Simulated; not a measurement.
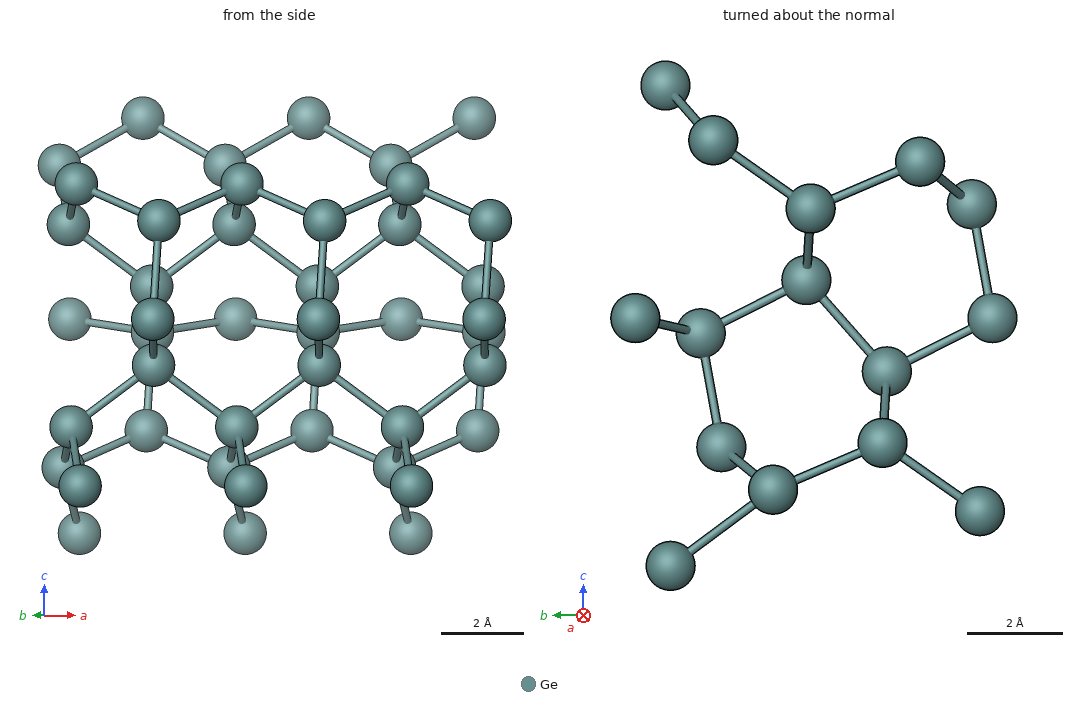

A ball-and-stick picture of a periodic slab, seen from the side and turned about the normal. The surface normal points up in side views; the vacuum is left out. 3×1 cells are drawn in the plane, with atoms at the edges repeated.

The cell holds 14 Ge. The slab was cut from bulk Ge (P6_3/mmc).

Question: What is its extent along the surface normal?

Answer: About 10 Å from the lowest to the highest atom.

Question: What facet is shown?

Answer: (1 0 1).

Method used: DFT PBE, scalar-relativistic, plane waves, PAW. It ran with a basis cut at 420 eV, a 9×5×1 grid in reciprocal space, Gaussian smearing of 0.1 eV, no spin polarisation.

Question: How much energy takes an electron from the Fermi level to the vacuum on each side?

Answer: 4.28 eV on both faces.

Provenance: a structure based on an entry of the Materials Project, from which, or from its relaxed cell, a slab was cut. The atoms were relaxed in a fixed cell with DFT PBE, scalar-relativistic, plane waves, PAW.

Time and hardware: the PBE relaxation behind this (14 atoms in its input) took 66 min (wall time) on one thread of Intel Xeon Platinum 8488C (Sapphire Rapids), with a peak memory of 1.9 GiB. The host was shared, so the time is rough. The program was a development build.
